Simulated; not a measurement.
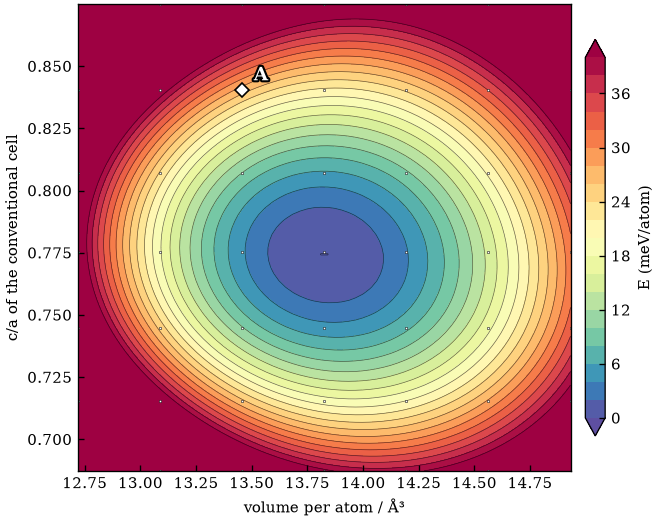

Cu₃Sn (P6_3/mmc, No. 194; 8 atoms in the cell). The energy is mapped over volume and the cell's shape. First axis: volume per atom. Second axis: c/a of the conventional cell. Nothing is relaxed (fractional coordinates fixed). The scan uses a 7 × 7 grid. Points are written as (first, second). All energies are given in meV/atom relative to the lowest grid point. Method: DFT PBEsol, scalar-relativistic, plane waves, PAW. Settings: cutoff 520 eV, k-mesh 9×9×10 in the order of the run's cell vectors, gaussian smearing 0.15 eV, no spin polarisation.

In the figure: filled contours, dots at the grid points, one colour for all values above the top of the scale, the point A. Between grid points the surface is interpolated.

Is A at rest? If not, where is it pushed?

A, at (13.457 Å³, 0.840), is not a stationary point. The computed force is 27 meV/atom for each Å³ towards larger values of volume per atom and 650 meV/atom for each unit towards smaller values of c/a of the conventional cell.

PAW datasets: the set soft_1.

Time and hardware: the run behind this (8 atoms in its input) took 28 min on 4 threads of Arm Neoverse N1. Command: `dft run input.yaml --threads 4 --pin off --max-ram 8192MiB --backend cpu --events-out ev --progress --plain --runs-dir out`. The host was shared with other jobs. The program was a development build.
